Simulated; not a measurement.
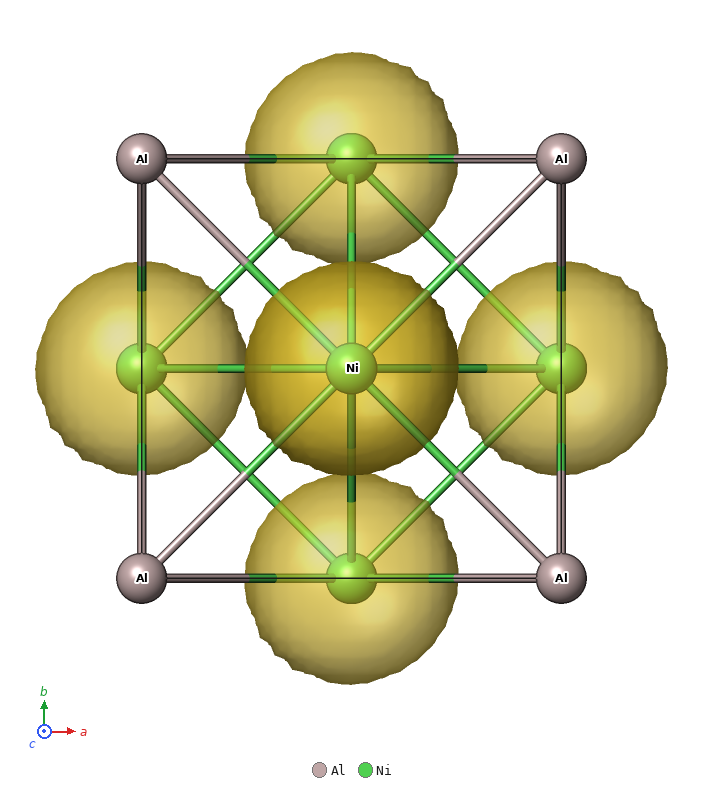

The picture shows: AlNi$_{3}$. Isosurface of the valence charge density (pseudo) at 0.6 e/Å³ (yellow), seen along the c axis. Sticks mark near contacts.

Space group P4/mmm; a cell that goes back to a database of computed crystals (as listed there, or changed since), not necessarily the ambient phase; computed pressure about 7 GPa in this cell; spin-polarised.

Theory: DFT, PBE, PAW with the program's default frozen-core files, scalar-relativistic.

The density is the valence pseudo-density of a PAW calculation; it isn't the true density close to the nuclei.

```cif
data_structure
_symmetry_space_group_name_H-M 'P 1'
_symmetry_Int_Tables_number 1
_cell_length_a 3.5957
_cell_length_b 3.5957
_cell_length_c 3.3821
_cell_angle_alpha 90.000
_cell_angle_beta 90.000
_cell_angle_gamma 90.000
_cell_volume 43.73
loop_
_atom_site_label
_atom_site_type_symbol
_atom_site_fract_x
_atom_site_fract_y
_atom_site_fract_z
_atom_site_occupancy
Al1 Al 0.00000 0.00000 0.00000 1
Ni1 Ni 0.00000 0.50000 0.50000 1
Ni2 Ni 0.50000 0.00000 0.50000 1
Ni3 Ni 0.50000 0.50000 0.00000 1
```

**How is the density connected at this value?**

At this value the density breaks into separate islands; it holds about 80 % of the electrons treated as valence (semicore included). It bridges none of the near contacts. It is pinched off along the shortest Al–Ni (2.47 Å), Ni–Ni (2.47 Å), Al–Ni (2.54 Å) and Ni–Ni (2.54 Å) contacts. On the grid the lowest density along these lines, outside the cores, is 0.25 e/Å³ (Al–Ni, 2.47 Å), 0.34 e/Å³ (Ni–Ni, 2.47 Å), 0.25 e/Å³ (Al–Ni, 2.54 Å) and 0.32 e/Å³ (Ni–Ni, 2.54 Å).

**Metal or insulator at this level of theory?**

It is gapless in this calculation (a metal or semimetal).

Timing: the run behind this (4 atoms in its input) took 4.7 s of wall time on 2 threads of AMD EPYC 9R45 (Zen 5), with a peak memory of 0.5 GiB. Launch command: `dft run input.yaml --threads 2 --pin off --max-ram 6144MiB --backend cpu --events-out ev --progress --plain --runs-dir out`. The host was shared with other jobs. The program was a development build.
